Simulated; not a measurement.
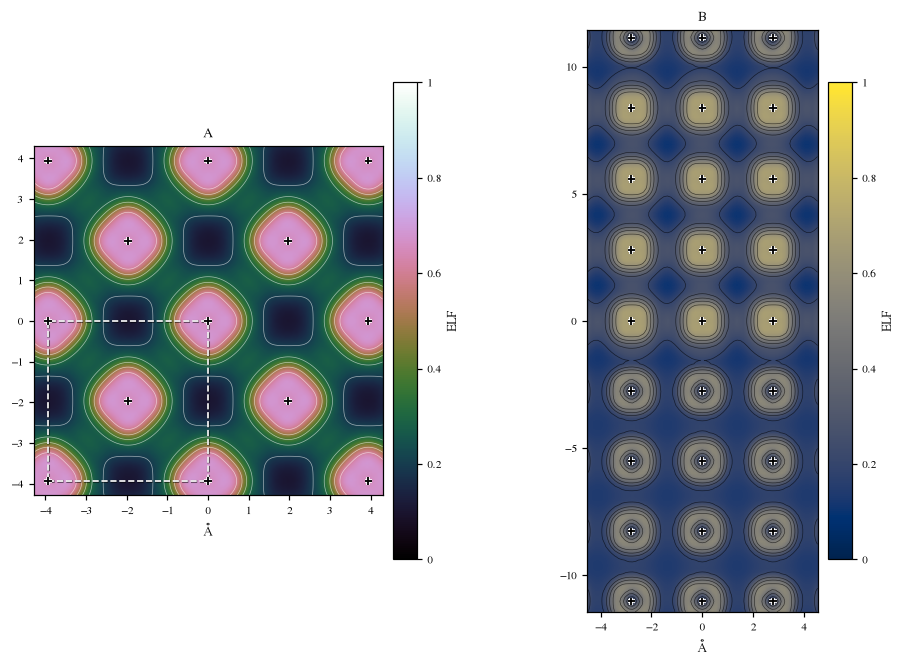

The electron localisation function of 2 systems, each on a plane through atoms (crosses mark nuclei in the plane).

Computed with DFT r2SCAN, scalar-relativistic, plane waves, PAW.

System 1: Pt, the (010) plane of the conventional cell. Space group Fm-3m.

```
Pt
1.0
     3.94022    0.00000    0.00000
     0.00000    3.94022    0.00000
     0.00000    0.00000    3.94022
Pt
4
Direct
  0.00000 0.00000 0.00000
  0.50000 0.50000 0.00000
  0.50000 0.00000 0.50000
  0.00000 0.50000 0.50000
```

System 2: PdPt (interface cell), the (100) plane of the calculation cell. 

```
CELL_PARAMETERS angstrom
2.78616 0.00000 0.00097
-1.39308 2.41288 0.00000
11.15088 6.43797 18.05537
ATOMIC_POSITIONS crystal
Pt 0.51972 0.25986 0.02748
Pt 0.51211 0.25605 0.15393
Pt 0.50783 0.25392 0.27983
Pt 0.50022 0.25011 0.40628
Pd 0.50185 0.25092 0.53100
Pd 0.50810 0.25405 0.65480
Pd 0.51184 0.25592 0.77897
Pd 0.51809 0.25905 0.90276
```

Match each panel to its system.

Panel A is system 1, Pt: the plane holds Pt. Pt–Pt (2.79 Å): the ELF is about 0.30 at the midpoint (no shared electron pair shows on this line). Panel B is system 2, PdPt: the plane holds Pt and Pd. Pd–Pd (2.75 Å): the ELF is about 0.20 at the midpoint (no shared electron pair shows on this line).

Time and hardware: of two timed runs behind this (r2SCAN cell relaxation), the shorter needed 14 s of wall time and the longer 5 min, on 2 threads of AMD EPYC 7R43 (Zen 3) or Intel Xeon Platinum 8488C (Sapphire Rapids). Launch command: `dft run input.yaml --threads 2 --pin off --max-ram 5120MiB --backend cpu --events-out ev --progress --plain --runs-dir out`. The hosts were shared, and the program was a development build.
